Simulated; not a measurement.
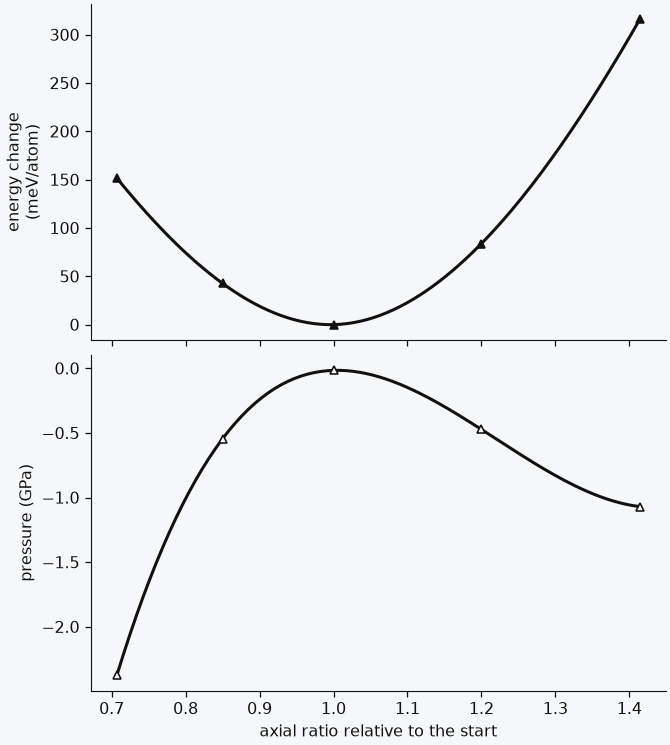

The plot gives the computed energy change and pressure against relative axial ratio for InAs, space group F-43m (No. 216).

Starting cell:
```yaml
crystal:
  lattice:
    - [0.00000, 3.04373, 3.04373]
    - [3.04373, 0.00000, 3.04373]
    - [3.04373, 3.04373, 0.00000]
  atoms:
    - { symbol: In, position: [0.00000, 0.00000, 0.00000] }
    - { symbol: As, position: [0.75000, 0.75000, 0.75000] }
```

Computed with an electronic-structure code: deformation of a crystal at fixed volume, lengths along the axis scaled against those across it, fractional coordinates fixed, by plane-wave density functional theory with PAW datasets, free energies less that of the undisturbed cell, pressure positive in compression; scalar-relativistic. Level: PBEsol, no spin polarisation.

| setting | value |
| --- | --- |
| wave cutoff | 420 eV |
| k mesh | 20×20×20 |
| occupations | Gaussian |
| smearing width | 0.15 eV |
| k shift | (0, 0, 0) (mesh steps) |
| start | relaxed |
| path | tetragonal |
| axis direction | (0, 0, 1) (Cartesian unit vector) |

Where does the curve of the energy change have its lowest point?

Answer. The lowest computed point is at relative axial ratio 1.000 (0 meV/atom).

What does the pressure do across the range?

Answer. It goes from −2.377 GPa at relative axial ratio 0.707 to −1.070 GPa at 1.414, not monotonically, with a high of −0.016 GPa at 1.000.

Run times: 5 of the runs behind this (PBEsol single point; inputs of 2 atoms) took 33 s to 2 min of wall time each (median 1.7 min), on one thread of Intel Xeon at 2.5 GHz (Skylake/Cascade Lake). Launch command: `dft run input.yaml --threads 1 --pin off --max-ram 2560MiB --backend cpu --events-out ev --progress --plain --runs-dir out`. The hosts were shared, so the times are rough. The program was a development build.
